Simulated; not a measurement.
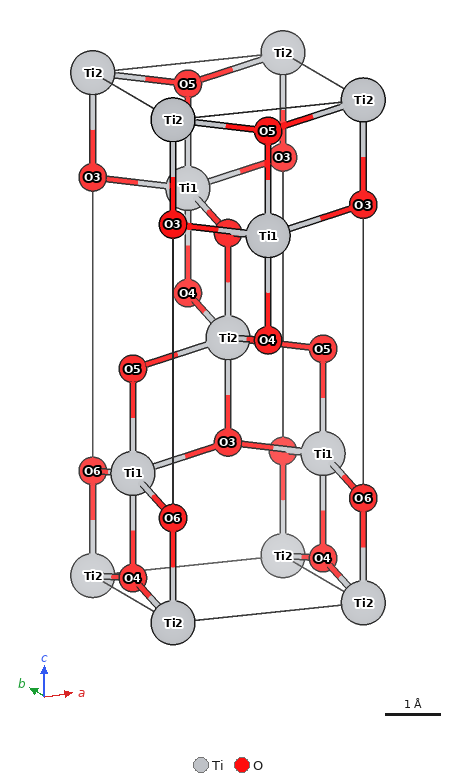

The structure as given in the input (ball-and-stick view of the cell 2 times as large as that of the calculation, set on its symmetry axes, seen slightly off an axis; atoms are numbered from 1 in the order of the input). An atom can appear more than once, as a periodic image. Near neighbours in the periodic cell (some may lie outside the picture): Ti has 6 O at 1.93 to 1.98 Å; O has 3 Ti at 1.93 to 1.98 Å.

## Two runs on TiO₂

System: TiO₂ (6 atoms in the cell).
Method of the first run: Kohn-Sham DFT of a periodic cell, PBE, SPMS NC, no spin polarisation.

The structure derives from an entry of the Crystallography Open Database. Text and figures count atoms from 1; the logs count them from 0 in places.

## The input, the first run
```yaml
crystal:
  lattice:
    - [-1.8921, 1.8921, 4.7573]
    - [1.8921, -1.8921, 4.7573]
    - [1.8921, 1.8921, -4.7573]
  atoms:
    - { symbol: Ti, position: [0.75, 0.25, 0.5] }
    - { symbol: Ti, position: [0.0, 0.0, 0.0] }
    - { symbol: O, position: [0.7919, 0.7919, 0.0] }
    - { symbol: O, position: [0.5419, 0.0419, 0.5] }
    - { symbol: O, position: [0.9581, 0.4581, 0.5] }
    - { symbol: O, position: [0.2081, 0.2081, 0.0] }
hamiltonian:
  xc: pbe
  pseudopotentials: { kind: nc, source: spms }
kpoints:
  mp_grid: { grid: [10, 10, 10] }
scf:
  occupations: { method: fermi_dirac, width: 0.05 }
output:
  forces: true
  stress: true
  eigenvalues: true
relax:
  f_tol: 0.01
  max_steps: 40
  cell: { stress_tol: 0.05 }
```

Launched with:
```bash
dft run input.yaml --threads 2 --pin off --max-ram 5632MiB --backend cpu --events-out ev --progress --plain --runs-dir out
```

Hardware: 2 threads of Arm Neoverse V2, 24 GiB of memory available, shared host.

## Output, shortened to warnings, some set-up lines, iterations and results (the first run)
```
Basis set: ecut = 1034.032677347544 eV, 5117 PW (Γ), FFT grids on a1+a3, a2+a3, a3, exchange–correlation on 80×80×120 points (8 copies of the dense FFT grid, shifted against one another)
Symmetry: 16 space group operations
k-points: 102 of 1000
Initial density: superposition of atomic densities (chi_scale 0.1, normalization cell, long waves kept (reshape's long-wave potential 0.00 eV rms))
[...]
SCF iter   1: F=—  HF=-5003.015141 eV  |F-HF|=—  |Δ(HF+E_count)|=         —  Δρ=7.11e-2  dr2=3.34e0  ethr=3.10e-3  ⟨swp⟩=6.1  Hψ=12010  notcnv=0
SCF iter   2: F=—  HF=-5002.552589 eV  |F-HF|=—  |Δ(HF+E_count)|=   4.63e-1  Δρ=6.62e-2  dr2=2.35e0  ethr=3.10e-3  ⟨swp⟩=2.5  Hψ=6006  notcnv=0  defer=168
SCF iter   3: F=—  HF=-5002.286944 eV  |F-HF|=—  |Δ(HF+E_count)|=   2.66e-1  Δρ=3.03e-2  dr2=6.62e-1  ethr=3.10e-3  ⟨swp⟩=3.0  Hψ=5301  notcnv=0  defer=170
SCF iter   4: F=—  HF=-5002.202355 eV  |F-HF|=—  |Δ(HF+E_count)|=   8.46e-2  Δρ=1.44e-2  dr2=1.44e-1  ethr=1.38e-3  ⟨swp⟩=2.0  Hψ=4282  notcnv=0  defer=161
SCF iter   5: F=—  HF=-5002.186705 eV  |F-HF|=—  |Δ(HF+E_count)|=   1.57e-2  Δρ=2.74e-3  dr2=4.52e-3  ethr=3.01e-4  ⟨swp⟩=2.0  Hψ=4501  notcnv=0  defer=161
[... 58 lines ...]
SCF iter   3: F=—  HF=-5002.216074 eV  |F-HF|=—  |Δ(HF+E_count)|=  7.09e-11  Δρ=1.03e-6  dr2=6.57e-10  ethr=3.67e-12  ⟨swp⟩=2.5  Hψ=4741  notcnv=0
SCF iter   4: F=—  HF=-5002.216074 eV  |F-HF|=—  |Δ(HF+E_count)|=  1.82e-10  Δρ=5.44e-7  dr2=1.42e-10  ethr=1.37e-12  ⟨swp⟩=2.9  Hψ=6064  notcnv=0
SCF iter   5: F=-5002.216074 eV  HF=-5002.216074 eV  |F-HF|=9.09e-13  |Δ(HF+E_count)|=  2.18e-11  Δρ=4.11e-7  dr2=4.24e-11  ethr=1.00e-12  ⟨swp⟩=5.2  Hψ=11574  notcnv=0
SCF 9 converged in 5 iterations: F = -5002.216074 eV  dr2 = 4.24e-11
relax step   9: F+E_penalty+E_count = -5002.21607423 eV  Δ(F+E_penalty+E_count) = -6.512e-6 eV  max|allowed force component| = 9.693e-5 eV/Å  Δτ_max = 0.0000 Å  P = +0.001 …
basis re-selected at this cell: Δ(F+E_penalty+E_count) = -6.512e-6 eV, ΔP = +0.000 GPa vs the last step (what re-selecting the basis moved, of the pressure what is left beyond the Pulay correction that the steps carried, after the strain that the cell walked since its last selection, with what the …
SCF converged after 5 iterations
Free energy (F): -5002.216074 eV
Harris-Foulkes:  -5002.216074 eV  (|F-HF|=9.09e-13)
Internal energy: -5002.216074 eV  (E = F + TS)
E sigma→0 (E₀):  -5002.216074 eV
Fermi energy:    8.218916 eV
--- Per-component energies (eV) ---
  E_band       = -465.581191
  E_kinetic    = 2369.607210
  E_local      = -3958.468144  (includes V_loc(G=0)·N_el)
  E_nonlocal   = -562.612647
  E_hartree    = 1357.145717
  E_xc         = -918.216741
  E_vxc        = -1028.399009  (∫ρ·V_xc dr)
  E_ewald      = -3289.671468
  E_smearing   = -0.000000  (= −TS)
  E_closure    = 0.000000  (closes the sum)
  Σ components = -5002.216074   (vs F -5002.216074, Δ=0.00e0)
--- Forces (eV/Å), atoms counted from 1 ---
  atom   1  Ti     0.00000000    -0.00000000     0.00000000
  atom   2  Ti     0.00000000     0.00000000     0.00000000
  atom   3  O      0.00000000    -0.00000000    -0.00009693
  atom   4  O     -0.00000000     0.00000000    -0.00009693
  atom   5  O      0.00000000     0.00000000     0.00009693
  atom   6  O     -0.00000000     0.00000000     0.00009693
  max |Σ_I F_I| component: 3.47e-18 eV/Å
--- Stress (GPa, compression-positive) ---
       -0.000283       0.000000       0.000000
        0.000000      -0.000283       0.000000
        0.000000       0.000000       0.002679
  P = ⅓ Tr σ = 0.0007 GPa (0.007 kbar)
--- Relaxed structure (6 steps of the walk, 6 accepted, 3 SCFs on fresh bases) ---
  F+E_penalty+E_count = -5002.21607423 eV   max|allowed force component| = 9.693e-5 eV/Å   (the final SCF, on the basis selected at the relaxed cell)
  cell:  # Å, volume = 69.9810 Å³
    - [-1.898801992050214, 1.898801992050214, 4.852447610035183]
    - [1.898801992050214, -1.898801992050214, 4.852447610035183]
    - [1.898801992050214, 1.898801992050214, -4.852447610035183]
  atoms:
    - { symbol: Ti, position: [0.7499999999999999, 0.25, 0.49999999999999994] }
    - { symbol: Ti, position: [9.49595159443998e-22, 9.495951594440476e-22, 7.819647778843535e-36] }
[...]
```

The second run used a changed input.

## The two runs side by side

| quantity | the first run | the second run |
| --- | --- | --- |
| outcome | converged | converged |
| free energy per atom (eV) | −833.7027 | −1212.9166 |
| gap on the mesh (eV) | 2.18 | 2.13 |
| pressure (GPa) | 0.00 | 0.02 |
| largest force (eV/Å) | 0.000 | 0.001 |
| SCF iterations | 50 | 41 |
| irreducible k-points | 102 | 102 |
| wall time (shared host) | 2.9 min | 41 s |

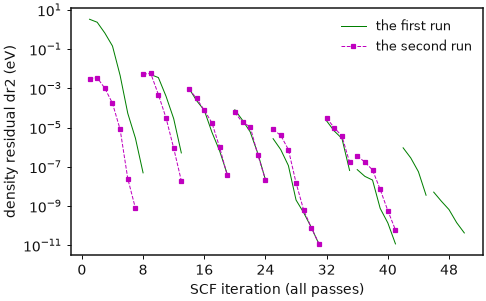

Convergence of the two runs: density residual dr2 against the SCF iteration. A break in a curve parts two SCF passes. The first run takes 50 iterations in all, and the second run takes 41.

What was changed in the input?

The change (lines with − go, lines with + come):
```diff
-  pseudopotentials: { kind: nc, source: spms }
+  pseudopotentials: { kind: paw }
```

The total energies belong to different models, so their difference says nothing on which is more stable or more accurate. The gap on the mesh goes from 2.18 to 2.13 eV. The SCF takes 41 iterations over all geometry steps against 50. The default cutoff goes from 1034 to 420 eV with the change. On the same kind of shared host the second run took about 0.23 times as long. The two runs start from different initial densities, which also moves the count.

## Output, shortened to warnings, some set-up lines, iterations and results (the second run)
```
Basis set: ecut = 420 eV, 1315 PW (Γ), FFT grids on a1+a3, a2+a3, a3, exchange–correlation on 54×54×80 points (8 copies of the dense FFT grid, shifted against one another)
Symmetry: 16 space group operations
k-points: 102 of 1000
Initial density: superposition of atomic densities (neutral atoms: chi_scale 0, normalization atom), corrected by the library's trained network
[...]
SCF iter   1: F=—  HF=-7277.469277 eV  |F-HF|=—  |Δ(HF+E_count)|=         —  Δρ=3.44e-3  dr2=3.14e-3  ethr=1.77e-3  ⟨swp⟩=4.7  Hψ=12489  notcnv=0
SCF iter   2: F=—  HF=-7277.470922 eV  |F-HF|=—  |Δ(HF+E_count)|=   1.64e-3  Δρ=2.63e-3  dr2=3.48e-3  ethr=6.54e-6  ⟨swp⟩=2.9  Hψ=6660  notcnv=0  defer=162
SCF iter   3: F=—  HF=-7277.470785 eV  |F-HF|=—  |Δ(HF+E_count)|=   1.36e-4  Δρ=1.47e-3  dr2=1.01e-3  ethr=6.54e-6  ⟨swp⟩=2.0  Hψ=4809  notcnv=0  defer=162
SCF iter   4: F=—  HF=-7277.470900 eV  |F-HF|=—  |Δ(HF+E_count)|=   1.15e-4  Δρ=6.31e-4  dr2=1.73e-4  ethr=2.10e-6  ⟨swp⟩=2.1  Hψ=3522  notcnv=0  defer=162
SCF iter   5: F=—  HF=-7277.470937 eV  |F-HF|=—  |Δ(HF+E_count)|=   3.69e-5  Δρ=1.36e-4  dr2=7.99e-6  ethr=3.61e-7  ⟨swp⟩=2.0  Hψ=3793  notcnv=0  defer=162
[... 45 lines ...]
SCF iter   4: F=—  HF=-7277.499890 eV  |F-HF|=—  |Δ(HF+E_count)|=   5.34e-6  Δρ=4.76e-6  dr2=7.01e-9  ethr=1.44e-10  ⟨swp⟩=2.0  Hψ=4075  notcnv=0
SCF iter   5: F=—  HF=-7277.499890 eV  |F-HF|=—  |Δ(HF+E_count)|=   2.35e-7  Δρ=1.13e-6  dr2=5.83e-10  ethr=1.46e-11  ⟨swp⟩=2.0  Hψ=4108  notcnv=0
SCF iter   6: F=-7277.499890 eV  HF=-7277.499890 eV  |F-HF|=5.09e-11  |Δ(HF+E_count)|=   1.37e-8  Δρ=3.31e-7  dr2=5.98e-11  ethr=1.00e-12  ⟨swp⟩=3.1  Hψ=12187  notcnv=0
SCF 7 converged in 6 iterations: F = -7277.499890 eV  dr2 = 5.98e-11
relax step   7: F+E_penalty+E_count = -7277.49989020 eV  Δ(F+E_penalty+E_count) = -3.805e-4 eV  max|allowed force component| = 5.237e-4 eV/Å  Δτ_max = 0.0000 Å  P = +0.018 …
basis re-selected at this cell: Δ(F+E_penalty+E_count) = -3.805e-4 eV, ΔP = +0.005 GPa vs the last step (what re-selecting the basis moved, of the pressure what is left beyond the Pulay correction that the steps carried, after the strain that the cell walked since its last selection, with what the …
SCF converged after 6 iterations
Free energy (F): -7277.499890 eV
Harris-Foulkes:  -7277.499890 eV  (|F-HF|=5.09e-11)
Internal energy: -7277.499890 eV  (E = F + TS)
E sigma→0 (E₀):  -7277.499890 eV
Fermi energy:    8.088751 eV
--- Per-component energies (eV) ---
  E_band       = -471.240676
  E_kinetic    = 1244.871464
  E_local      = -3615.905297  (includes V_loc(G=0)·N_el)
  E_nonlocal   = 196.372630
  E_hartree    = 1400.984831
  E_xc         = -492.102929
  E_vxc        = -623.124865  (∫ρ·V_xc dr)
  E_paw        = -2721.734701  (= ΣΔE_a)
  E_vpaw       = -475.434429  (= ΣTr[D̂ρ^β])
  E_aug_tail   = 0.010154  (compensation charges beyond the density's cutoff)
  E_ewald      = -3289.996042
  E_smearing   = -0.000000  (= −TS)
  E_closure    = 0.000000  (closes the sum)
  Σ components = -7277.499890   (vs F -7277.499890, Δ=0.00e0)
--- Forces (eV/Å), atoms counted from 1 ---
  atom   1  Ti     0.00000000     0.00000000     0.00000000
  atom   2  Ti     0.00000000     0.00000000     0.00000000
  atom   3  O      0.00000000    -0.00000000    -0.00052374
  atom   4  O      0.00000000     0.00000000    -0.00052374
  atom   5  O      0.00000000     0.00000000     0.00052374
  atom   6  O      0.00000000    -0.00000000     0.00052374
  max |Σ_I F_I| component: 8.67e-19 eV/Å
--- Stress (GPa, compression-positive) ---
        0.002400       0.000000       0.000000
        0.000000       0.002400      -0.000000
        0.000000       0.000000       0.048735
  P = ⅓ Tr σ = 0.0178 GPa (0.178 kbar)
--- Relaxed structure (5 steps of the walk, 5 accepted, 2 SCFs on fresh bases) ---
  F+E_penalty+E_count = -7277.49989020 eV   max|allowed force component| = 5.237e-4 eV/Å   (the final SCF, on the basis selected at the relaxed cell)
  cell:  # Å, volume = 69.9835 Å³
    - [-1.8996067926346618, 1.8996067926346618, 4.8485113909828135]
    - [1.8996067926346618, -1.8996067926346618, 4.8485113909828135]
    - [1.8996067926346618, 1.8996067926346618, -4.8485113909828135]
  atoms:
[...]
```
